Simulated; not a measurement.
System: AlNi₃, space group Fm-3m (No. 225).

The given structure:
```yaml
crystal:
  lattice:
    - [0.00000, 2.79841, 2.79841]
    - [2.79841, 0.00000, 2.79841]
    - [2.79841, 2.79841, 0.00000]
  atoms:
    - { symbol: Al, position: [0.50000, 0.50000, 0.50000] }
    - { symbol: Ni, position: [0.25000, 0.25000, 0.25000] }
    - { symbol: Ni, position: [0.00000, 0.00000, 0.00000] }
    - { symbol: Ni, position: [0.75000, 0.75000, 0.75000] }
```

Method: homogeneous strain of a crystal along one Voigt pattern with engineering shear, fractional coordinates fixed, by plane-wave density functional theory with PAW datasets, free energies less that of the undisturbed cell; scalar-relativistic. Level: PBEsol, no spin polarisation.

```tsv
setting	value
wave cutoff	420 eV
k mesh	14×14×14
occupations	Gaussian
smearing width	0.15 eV
k shift	(0, 0, 0) (mesh steps)
start	relaxed
strain pattern	(0, 0, 0, 1, 0, 0) (xx yy zz yz xz xy with engineering shear)
```

The points at strain −0.03, −0.01, 0.02 and 0.04 follow from computed ones by symmetry.

Describe the result: the energy change and tensile stress summed over the strain pattern against strain. The strain takes the values −0.040, −0.030, −0.020, −0.010, 0.000, 0.005, 0.010, 0.015, 0.020, 0.025, 0.030, 0.035, 0.040.

The energy change is 8.43 meV/atom at strain −0.040 and 8.43 meV/atom at 0.040; the lowest computed point is at strain 0.000 (0.00 meV/atom), and no other minimum shows. The tensile stress summed over the strain pattern rises from −6.2 GPa at strain −0.040 to 6.2 GPa at 0.040, and changes sign near 0.000. The slope of stress against strain at the start, which at zero pressure is the clamped-ion constant C44, is 154 GPa.

```tsv
strain	energy change (meV/atom)	tensile stress summed over the strain pattern (GPa)
-0.040	8.43	-6.2
-0.030	4.74	-4.6
-0.020	2.11	-3.1
-0.010	0.53	-1.5
0.000	0.00	0.0
0.005	0.13	0.8
0.010	0.53	1.5
0.015	1.18	2.3
0.020	2.11	3.1
0.025	3.29	3.9
0.030	4.74	4.6
0.035	6.46	5.4
0.040	8.43	6.2
```

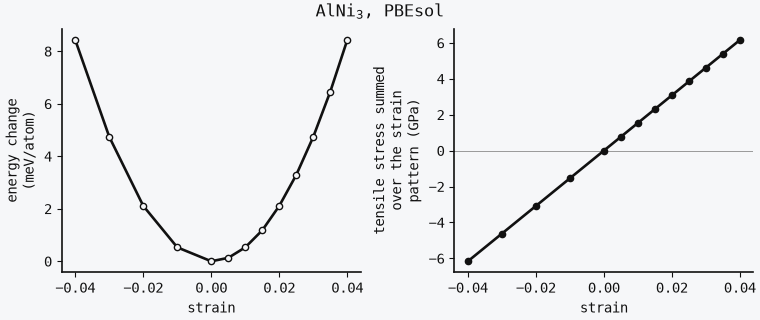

Caveats: no spin polarisation, a magnetic state may lie lower.

Cost: 9 of the runs behind this (PBEsol single point; inputs of 4 atoms) took 5 to 21 s of wall time each (median 15 s), on one thread of Intel Xeon 6975P-C (Granite Rapids). Launch command: `dft run input.yaml --threads 1 --pin off --max-ram 2560MiB --backend cpu --events-out ev --progress --plain --runs-dir out`. The hosts were shared, so the times are rough. The program was a development build.
